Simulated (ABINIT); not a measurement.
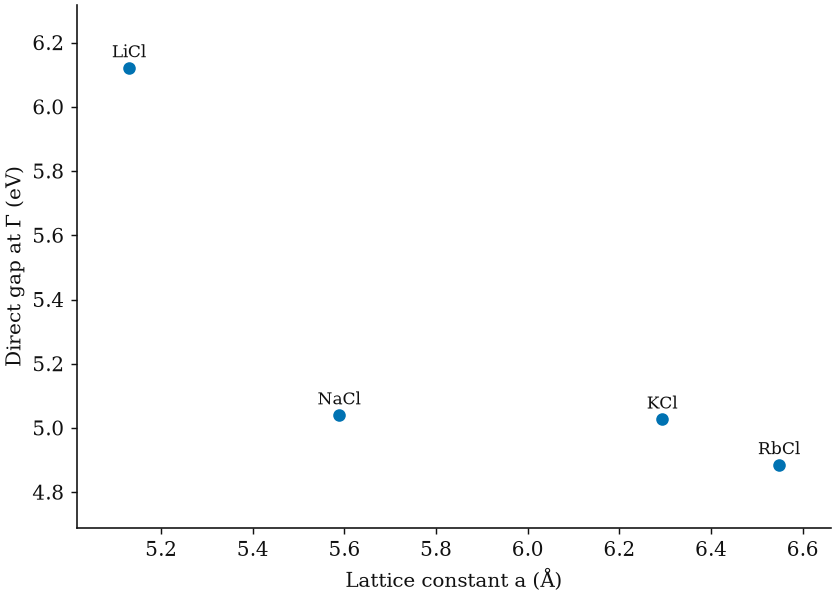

Direct gap at Γ, for four rocksalt crystals against the lattice constant, each in its database cell. All by ABINIT with PBEsol, without spin-orbit coupling, no moments; potentials: JTH PAW PBE v2.0 (LiCl and RbCl); PseudoDojo NC SR PBEsol v0.4.1 standard (NaCl and KCl).

Q: How does the value at Γ change from Li to Rb?

A: LiCl 6.12, NaCl 5.04, KCl 5.03 and RbCl 4.88 eV: it falls by 1.24 eV overall, and NaCl and KCl lie too close to rank.

| compound | a (Å) | k mesh | Γ (eV) |
| --- | --- | --- | --- |
| LiCl | 5.130 | 12×12×12 | 6.12 |
| NaCl | 5.588 | 8×8×8 | 5.04 |
| KCl | 6.293 | 5×5×5 | 5.03 |
| RbCl | 6.548 | 5×5×5 | 4.88 |

LDA, GGA and most meta-GGA functionals understate gaps. LiCl and RbCl: the PAW data sets were made with another functional. NaCl: the cell is a database's computed one. The cells aren't all at rest for this functional, so they lie at different pressures.

Timing: 4 timed runs behind this (PBEsol single point; inputs of 2 atoms) took 12 to 25 s of wall time each, on 1 to 4 threads or MPI ranks of various Arm Neoverse and Intel Xeon processors. Launch command of the longest: `abinit run.abi > log 2>&1`. The hosts were shared with other jobs.
